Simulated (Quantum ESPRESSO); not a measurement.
## Energy of ZnSe along an even scaling of the cell

System: ZnSe (F-43m, 2 atoms in the cell).
Method: Kohn-Sham DFT of a periodic cell, PBE, SSSP 1.3 efficiency PBE, no spin polarisation (Quantum ESPRESSO 7.5).

The 7 runs differ only in the geometry, by an even scaling of the cell at fixed fractional positions. The structure derives from an entry of the Crystallography Open Database.

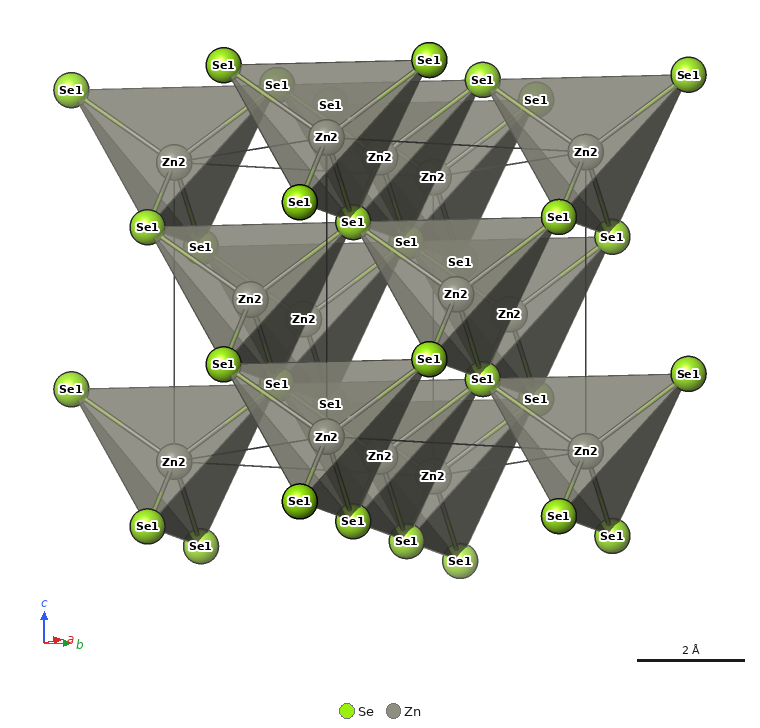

Figure 1. The structure of run 4 (polyhedral view of the cell 4 times as large as that of the calculation, set on its symmetry axes, seen at an oblique angle; polyhedra are completed across the faces of the cell; atoms are numbered from 1 in the order of the input).

**The input of run 4**
```
&CONTROL
  calculation = 'scf'
  prefix = 'pwscf'
  outdir = './tmp'
  pseudo_dir = './pseudo'
  tprnfor = .true.
  tstress = .true.
  disk_io = 'low'
/
&SYSTEM
  ibrav = 0
  nat = 2
  ntyp = 2
  ecutwfc = 55
  ecutrho = 440
  nbnd = 20
  occupations = 'smearing'
  smearing = 'fd'
  degauss = 0.00367493
/
&ELECTRONS
  conv_thr = 4d-10
  electron_maxstep = 120
  mixing_beta = 0.5
/
ATOMIC_SPECIES
Se    78.9710 Se_pbe_v1.uspp.F.UPF
Zn    65.3800 Zn_pbe_v1.uspp.F.UPF
CELL_PARAMETERS angstrom
   0.0000000000    2.8338000000    2.8338000000
   2.8338000000    0.0000000000    2.8338000000
   2.8338000000    2.8338000000    0.0000000000
ATOMIC_POSITIONS crystal
Se     0.7500000000    0.7500000000    0.7500000000
Zn     0.0000000000    0.0000000000    0.0000000000
K_POINTS automatic
8 8 8 0 0 0
```

**File pp_density.in of run 4**
```
&INPUTPP
  prefix = 'pwscf'
  outdir = './tmp'
  filplot = 'density.dat'
  plot_num = 0
/
&PLOT
  nfile = 1
  filepp(1) = 'density.dat'
  iflag = 3
  output_format = 6
  fileout = 'density.cube'
/
```

**File pp_potential.in of run 4**
```
&INPUTPP
  prefix = 'pwscf'
  outdir = './tmp'
  filplot = 'potential.dat'
  plot_num = 11
/
&PLOT
  nfile = 1
  filepp(1) = 'potential.dat'
  iflag = 3
  output_format = 6
  fileout = 'potential.cube'
/
```

Command:
```bash
OMP_NUM_THREADS=1 pw.x -in pw.in > pw.out
OMP_NUM_THREADS=1 pp.x -in pp_density.in > pp_density.out
OMP_NUM_THREADS=1 pp.x -in pp_potential.in > pp_potential.out
```

Lattice vectors (Å) and fractional positions of run 4:
```
   0.000000    2.833800    2.833800
   2.833800    0.000000    2.833800
   2.833800    2.833800    0.000000
Se  0.750000  0.750000  0.750000
Zn  0.000000  0.000000  0.000000
```

Run 6 has the same physical settings and fractional positions; its lattice vectors (Å) are:
```
   0.000000    2.871091    2.871091
   2.871091    0.000000    2.871091
   2.871091    2.871091    0.000000
```

**Results, with one run withheld**

| run | volume per atom (Å³) | free energy per atom, from the lowest run given (meV) | pressure (GPa) | gap on the mesh (eV) |
| --- | --- | --- | --- | --- |
| 1 | 21.391 | 42.43 | 6.86 | 1.54 |
| 2 | 21.846 | 25.25 | 5.12 | 1.45 |
| 3 | 22.301 | 12.78 | 3.57 | 1.36 |
| 4 | 22.757 | 4.50 | 2.16 | 1.28 |
| 5 | 23.212 | 0.00 | 0.90 | 1.20 |
| 6 | 23.667 | ? | ? | ? |
| 7 | 24.122 | 0.87 | −1.25 | 1.06 |

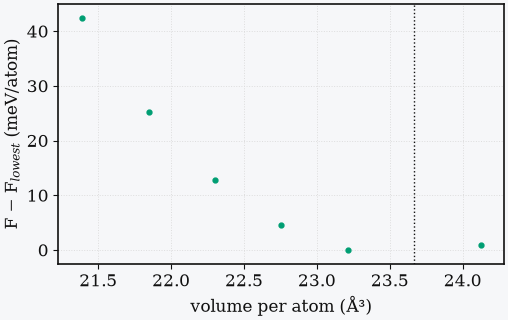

Figure 2. Free energy per atom of the runs given; the dotted line marks run 6.

Estimate the energy of run 6 from the others.

A cubic polynomial in V^(−2/3) (the Birch–Murnaghan form), fitted to the 6 runs given, misses them by at most 0.01 meV per atom. With x = V^(−2/3) − 0.12519 Å⁻², it reads F = 7.3051 + 4661.1 x + 6.4945e+05 x² + 1.4107e+06 x³ (meV per atom). At run 6 it gives −1.09 meV per atom, and the run itself gives −1.09. The slope of the fit gives a pressure −dF/dV of −0.17 GPa there, and the run prints −0.23 GPa. The two needn't agree exactly: the fit is approximate, and the printed stress carries an error of its own. The fit has its minimum at 23.595 Å³ per atom, where V d²F/dV² gives 56.6 GPa: the bulk modulus at this level, since symmetry fixes the shape and the positions. The gap on the mesh goes, without turning, from 1.54 eV in run 1 to 1.06 eV in run 7; run 6 has 1.13 eV. These are gaps of this functional on this mesh, which can miss the band edges; they aren't the measured gap.

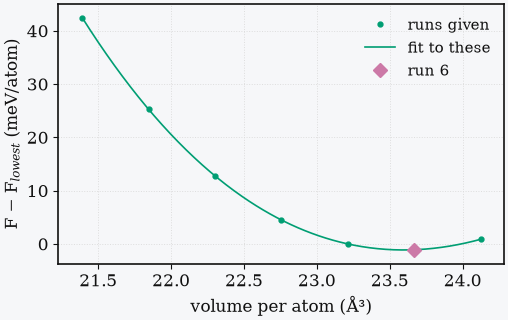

Figure 3. The fit and the withheld run.

**Some lines of the output (run 6)**
```
[...]
     unit-cell volume          =     319.4240 (a.u.)^3
     number of k points=    29  Fermi-Dirac smearing, width (Ry)=  0.0037
     total energy              =    -505.24037405 Ry
     total energy              =    -505.25727930 Ry
     total energy              =    -505.26133928 Ry
     total energy              =    -505.26145524 Ry
     total energy              =    -505.26147633 Ry
     total energy              =    -505.26147917 Ry
     total energy              =    -505.26147925 Ry
     the Fermi energy is     6.4451 ev
!    total energy              =    -505.26147925 Ry
     The total energy is F=E-TS. E is the sum of the following terms:
     Computing stress (Cartesian axis) and pressure
          total   stress  (Ry/bohr**3)                   (kbar)     P=       -2.28
```

Run times: 7 timed runs behind this (PBE single point; inputs of 2 atoms) took 40 to 65 s of wall time each (median 53 s), on one thread of Intel Xeon Platinum 8375C (Ice Lake). The hosts were shared, so the times are rough.
